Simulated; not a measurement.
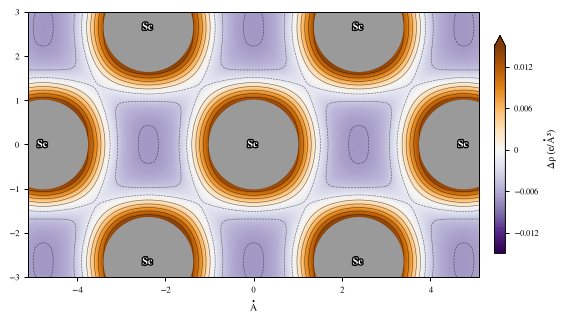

Sc: difference of two self-consistent densities at the same geometry, ρ(LDA) − ρ(r2SCAN), on the (110) plane of the conventional cell. Grey discs cover the cores, where the PAW densities can't be compared. Cores are masked to 1.0 Å (Sc).

Space group I4/mmm. This isn't the usual form at ambient conditions.

Both runs: unnamed code, scalar-relativistic, plane waves and PAW, cutoffs of 420 and 500 eV, same k-points and PAW files (made with PBE).

Q: What differs between the two levels of theory?

A: Against r2SCAN, and outside the masked cores, the largest gain lies at the edge of the masked core of Sc, and the largest loss, 0.007 e/Å³, lies 2.4 Å from a scandium nucleus.
At this volume the pressure is −10 GPa with r2SCAN and −12 GPa with LDA.

Time and hardware: of two timed runs behind this, the shorter needed 5.7 s of wall time and the longer 8.9 s, on one thread of Intel Xeon 6975P-C (Granite Rapids). The hosts were shared, so the times are rough. The program was a development build.
